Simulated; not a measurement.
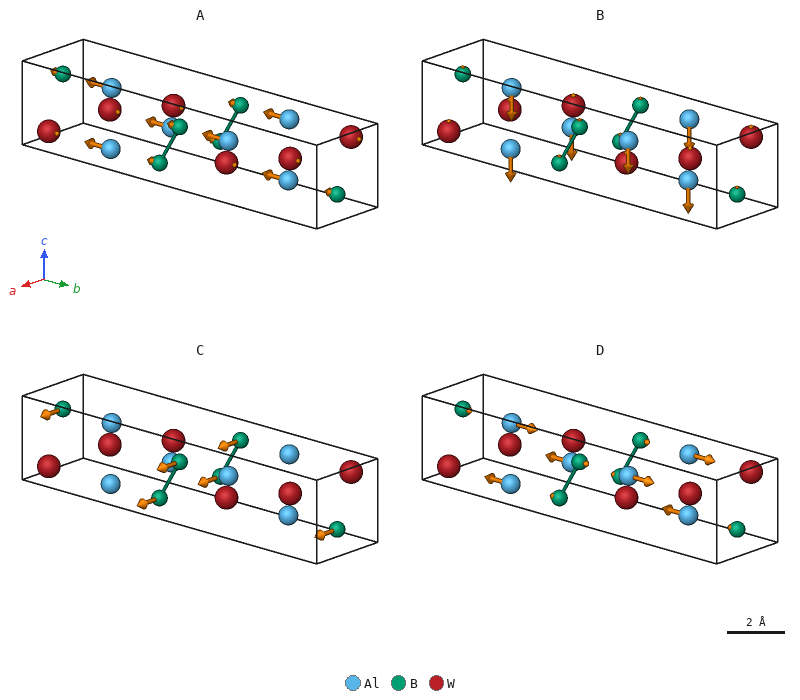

Four optical modes of a crystal of AlBW at the zone centre, in no order. Displacements are drawn as orange arrows; their common scale and sign are arbitrary. The picture is a ball-and-stick view of the conventional cell (2 times the calculation's cell), seen from a free direction. Lengths and directions refer to the drawn axes. Only the shorter bonds are drawn.

All numbers below come from DFT PBE, scalar-relativistic, plane waves, PAW. Set-up: plane-wave cutoff 420 eV; k-point mesh 12 × 12 × 12; occupations fermi dirac; smearing width 0.15 eV; no spin polarisation.

The frequencies depend somewhat on the k-mesh and the smearing.

Question: Rank the modes by frequency, softest first.

Answer: B (225 cm⁻¹), A (289 cm⁻¹), D (400 cm⁻¹), C (470 cm⁻¹). B, B₁u: The Al sublattice moves against the W and B sublattices, along c; the Al–B, B–B, B–W, W–W bond lengths don't change to first order, so for these it is a bending, tilting or sliding motion; the kinetic energy is shared as Al 88 %, W 12 %. A, B₂u: The Al and B sublattices move against the W sublattice, along b; the kinetic energy is shared as Al 80 %, W 16 %, B 4 %. D, A_g: All motion is along b; atoms of one kind move against one another, with no net shift of any sublattice; the kinetic energy is shared as Al 96 %, W 2 %, B 2 %. C, B₃u: The Al atoms hardly move; the B sublattice moves against the W sublattice, along a; the kinetic energy is shared as B 95 %, W 5 %. The crystal is metallic in this run.

Timing: the PBE phonon run behind this needed 20 min (wall time) on one thread of AMD EPYC 7R43 (Zen 3), with a peak memory of 1.8 GiB. Launch command: `dft run input.yaml --threads 1 --pin off --max-ram 2560MiB --backend cpu --events-out ev --progress --plain --runs-dir out`. The host was shared, and the program was a development build.
